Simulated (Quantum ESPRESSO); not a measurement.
**A series of single points on MoS₂**

System: MoS₂ (R3m, 3 atoms in the cell).
Method: Kohn-Sham DFT of a periodic cell, LDA, GBRV 1.5 LDA, no spin polarisation (Quantum ESPRESSO 7.5).

The 7 runs differ only in the geometry, by an even scaling of the cell at fixed fractional positions. The structure derives from an entry of the Crystallography Open Database.

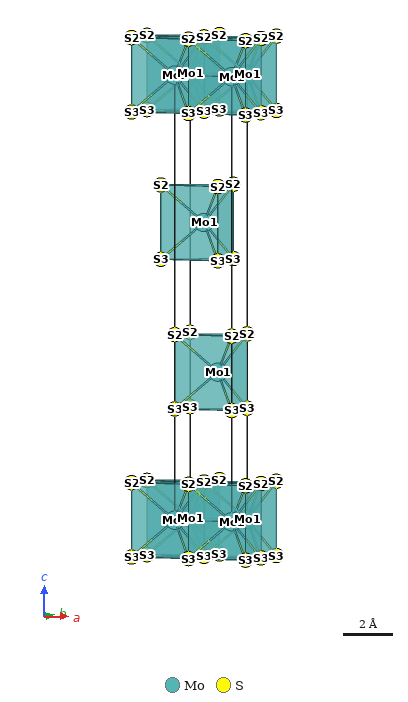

Figure 1. The structure of run 4 (polyhedral view of the cell 3 times as large as that of the calculation, set on its symmetry axes, seen at an oblique angle; polyhedra are completed across the faces of the cell; atoms are numbered from 1 in the order of the input). An atom can appear more than once, as a periodic image.

### Input of run 4
```
&CONTROL
  calculation = 'scf'
  prefix = 'pwscf'
  outdir = './tmp'
  pseudo_dir = './pseudo'
  tstress = .true.
  disk_io = 'nowf'
/
&SYSTEM
  ibrav = 0
  nat = 3
  ntyp = 2
  ecutwfc = 45
  ecutrho = 360
  nbnd = 20
  occupations = 'smearing'
  smearing = 'fd'
  degauss = 0.00367493
/
&ELECTRONS
  conv_thr = 6d-10
  electron_maxstep = 120
  mixing_beta = 0.5
/
ATOMIC_SPECIES
Mo    95.9500 mo_lda_v1.uspp.F.UPF
S     32.0600 s_lda_v1.4.uspp.F.UPF
CELL_PARAMETERS angstrom
   1.5800000000    0.9122134253    6.1500000000
  -1.5800000000    0.9122134253    6.1500000000
   0.0000000000   -1.8244268506    6.1500000000
ATOMIC_POSITIONS crystal
Mo     0.0000000000    0.0000000000    0.0000000000
S      0.4170000000    0.4170000000    0.4170000000
S      0.2500000000    0.2500000000    0.2500000000
K_POINTS automatic
10 10 10 0 0 0
```

Command:
```bash
OMP_NUM_THREADS=1 mpirun -n 2 pw.x -nk 2 -in pw.in > pw.out
```

Run 2 differs from it as follows:
```diff
-   1.5800000000    0.9122134253    6.1500000000
-  -1.5800000000    0.9122134253    6.1500000000
-   0.0000000000   -1.8244268506    6.1500000000
+   1.5586460310    0.8998847055    6.0668817029
+  -1.5586460310    0.8998847055    6.0668817029
+   0.0000000000   -1.7997694111    6.0668817029
```

### Results, with one run withheld

| run | volume per atom (Å³) | free energy per atom, from the lowest run given (meV) | pressure (GPa) | gap on the mesh (eV) |
| --- | --- | --- | --- | --- |
| 1 | 16.664 | 19.58 | 8.17 | 0.82 |
| 2 | 17.019 | ? | ? | ? |
| 3 | 17.373 | 0.00 | 0.61 | 0.86 |
| 4 | 17.728 | 1.90 | −2.60 | 0.88 |
| 5 | 18.083 | 10.53 | −5.47 | 0.90 |
| 6 | 18.437 | 25.20 | −8.05 | 0.91 |
| 7 | 18.792 | 45.26 | −10.35 | 0.92 |

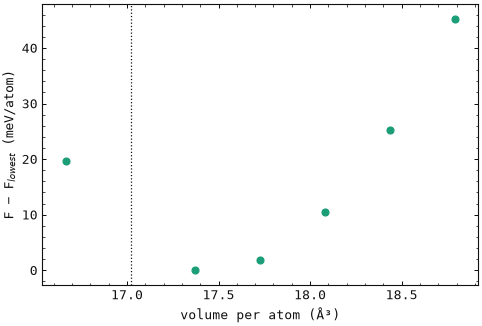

Figure 2. Free energy per atom of the runs given; the dotted line marks run 2.

What should run 2 give?

A cubic polynomial in V^(−2/3) (the Birch–Murnaghan form), fitted to the 6 runs given, misses them by at most 0.02 meV per atom. With x = V^(−2/3) − 0.14656 Å⁻², it reads F = 3.5805 − 3684.9 x + 8.9461e+05 x² + 1.2477e+06 x³ (meV per atom). At run 2 it gives 5.59 meV per atom, and the run itself gives 5.61. The slope of the fit gives a pressure −dF/dV of 4.35 GPa there, and the run prints 4.19 GPa. The two needn't agree exactly: the fit is approximate, and the printed stress carries an error of its own. The fit has its minimum at 17.455 Å³ per atom, where V d²F/dV² gives 163 GPa. Cell shape and fractional positions are held, so this is the stiffness under even scaling; the relaxed bulk modulus wasn't computed and can be far lower in a crystal of layers, chains or molecules like this one. The gap on the mesh goes, without turning, from 0.82 eV in run 1 to 0.92 eV in run 7; run 2 has 0.84 eV. These are gaps of this functional on this mesh, which can miss the band edges; they aren't the measured gap.

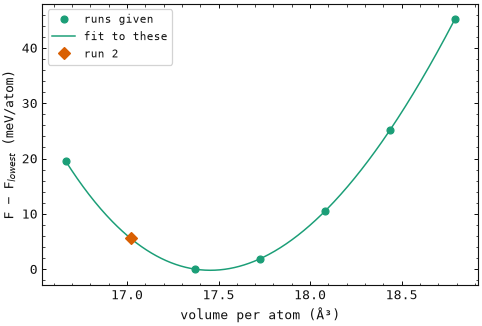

Figure 3. The fit and the withheld run.

### Some lines of the output (run 2)
```
[...]
     total energy              =    -187.85680632 Ry
     total energy              =    -187.86024324 Ry
     total energy              =    -187.89234684 Ry
     total energy              =    -187.89534454 Ry
     total energy              =    -187.89549734 Ry
     total energy              =    -187.89551282 Ry
     total energy              =    -187.89551383 Ry
     total energy              =    -187.89551420 Ry
     total energy              =    -187.89551432 Ry
     the Fermi energy is    12.0577 ev
!    total energy              =    -187.89551433 Ry
     The total energy is F=E-TS. E is the sum of the following terms:
     Computing stress (Cartesian axis) and pressure
          total   stress  (Ry/bohr**3)                   (kbar)     P=       41.85
```

Notes on the run: negative rho.

Cost: 7 timed runs behind this (LDA single point; inputs of 3 atoms) took 2.9 to 3.3 min of wall time each (median 3 min), on 2 MPI ranks of Arm Neoverse V1. The hosts were shared with other jobs, which can slow a run.
